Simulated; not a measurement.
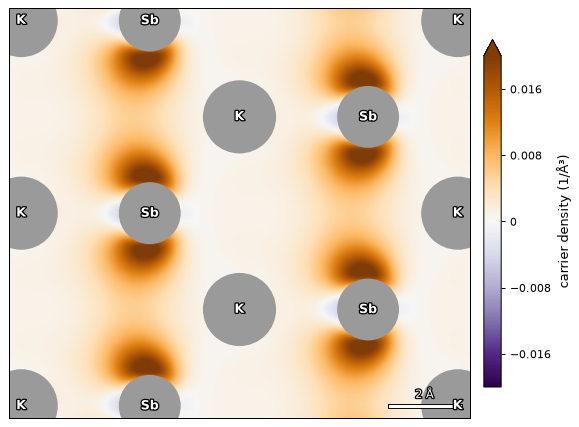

Figure. K₅Sb₄. Where the hole sits when 0.25 electron is taken from the 9-atom cell of the calculation (uniform compensating background, atoms fixed); the change of density for each carrier, counted positive where the carrier is: a map on the (001) plane of the conventional cell, with grey discs over the atomic cores. Cores are masked to 1.0 Å (K) and 0.9 Å (Sb).

Space group Cm. The cell comes from a database of computed structures, not from a measurement.

The calculation used DFT PBEsol, scalar-relativistic, plane waves, PAW.

The plotted fields are those of the smooth pseudo-waves, so they aren't physical inside the PAW spheres.

Q: Describe the change of density.

A: Summed over atomic cells sized by the Bader volumes, the hole divides as Sb about 75 % and K about 25 %; the most favoured element is Sb, which fills 65 % of the volume.
- Over the whole cell, outside the cores, it is densest 1.0 Å from an antimony nucleus.
- The counter-flow of charge adds up to under 0.1 e for each carrier.
- These are shares of the net change, screening included; the states that take the carrier can be more concentrated.

Run times: 5.6 min (hole) and 7.3 min (base cell), on 2 threads of Arm Neoverse N1, with other jobs on the host.
